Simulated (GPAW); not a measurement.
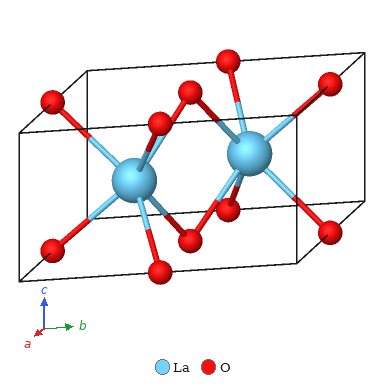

System: La₂O₃, space group P-62m (No. 189). The picture shows the conventional cell.

Input file:
```
from ase import Atoms
from ase.eos import EquationOfState
from ase.io import Trajectory
from ase.units import GPa
from gpaw import GPAW, PW

atoms = Atoms(['La', 'La', 'O', 'O', 'O'],
              cell=[[6.2667802772, 0.0, 0.0],
                    [-3.1333901386, 5.42719092, 0.0],
                    [0.0, 0.0, 3.299766]],
              scaled_positions=[[0.6666666667, 0.3333333333, 0.5],
                                [0.3333333333, 0.6666666667, 0.5],
                                [0.50801399, 0.0, 0.0],
                                [0.0, 0.50801399, 0.0],
                                [0.49198601, 0.49198601, 0.0]],
              pbc=True)

traj = Trajectory('eos.traj', 'w')
volumes, energies = [], []
for x in [0.94, 0.96, 0.98, 1.0, 1.02, 1.04, 1.06]:
    a = atoms.copy()
    a.set_cell(atoms.cell * x**(1 / 3), scale_atoms=True)
    calc = GPAW(mode=PW(800),
                xc='LDA',
                kpts={'size': (4, 4, 5), 'gamma': True},
                occupations={'name': 'fermi-dirac', 'width': 0.05},
                nbands=42,
                convergence={'density': 1e-05, 'energy': 1e-05},
                maxiter=150,
                txt=f'eos-{x:.2f}.txt')
    a.calc = calc
    energies.append(a.get_potential_energy(force_consistent=True))
    volumes.append(a.get_volume())
    p = -a.get_stress()[:3].mean() / GPa
    calc.write(f'eos-{x:.2f}.gpw')
    traj.write(a)
    print(f'{x:.2f} {volumes[-1]:10.4f} A^3 {energies[-1]:14.6f} eV {p:9.3f} GPa', flush=True)

v0, e0, B = EquationOfState(volumes, energies, eos='birchmurnaghan').fit()
print(f'V0 = {v0:.4f} A^3, E0 = {e0:.6f} eV, B0 = {B / GPa:.2f} GPa')
```

Command:
```bash
OMP_NUM_THREADS=1 python run.py
```

How it was computed, with GPAW 26.7.0: PAW DFT in plane waves, on a grid or in atomic orbitals, no spin polarisation; energies at scaled volumes of the given cell, shape and fractions fixed, counted from the fit's minimum, third-order Birch-Murnaghan fit. Level: LDA.

- k mesh: 4×4×5
- occupations: Fermi–Dirac
- smearing width: 0.05 eV
- potentials: GPAW PAW data sets (gpaw data 1.2.1)
- wave cutoff: 800 eV
- program settings: basis pw

Describe the result: the energy against volume. The volume takes the values 21.10, 21.55, 22.00, 22.45, 22.89, 23.34, 23.79 Å³/atom.

A third-order Birch–Murnaghan fit gives V0 = 21.81 Å³/atom, B0 = 107 GPa and B′ = 4.2. The energy is 8.17 meV/atom at volume 21.10 Å³/atom and 51.88 meV/atom at 23.79 Å³/atom; the lowest computed point is at volume 22.00 Å³/atom (0.53 meV/atom), in a single well.

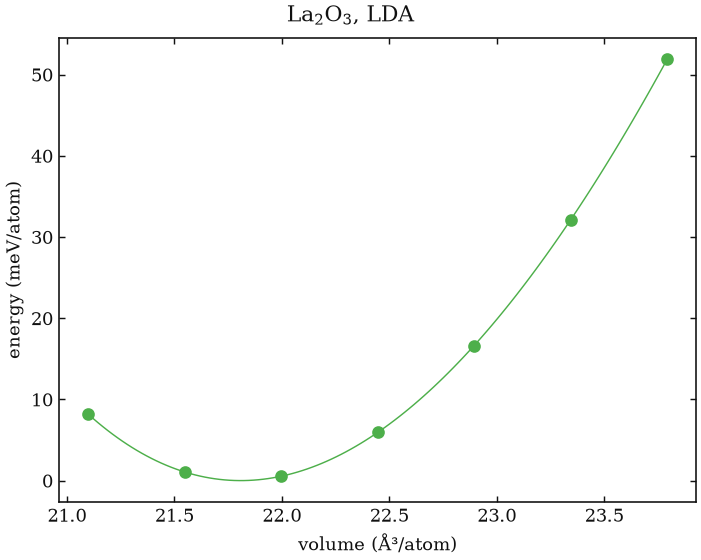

Keep in mind: compensation charges of f shells cut short; the atomic fractions, and in a volume scan the shape, are frozen while scaling, which makes layered, chain and framework solids too stiff.

Time and hardware: the LDA equation of state behind this (5 atoms in its input) took 8.7 min of wall time on one thread of Arm Neoverse V1. The host was shared with other jobs.
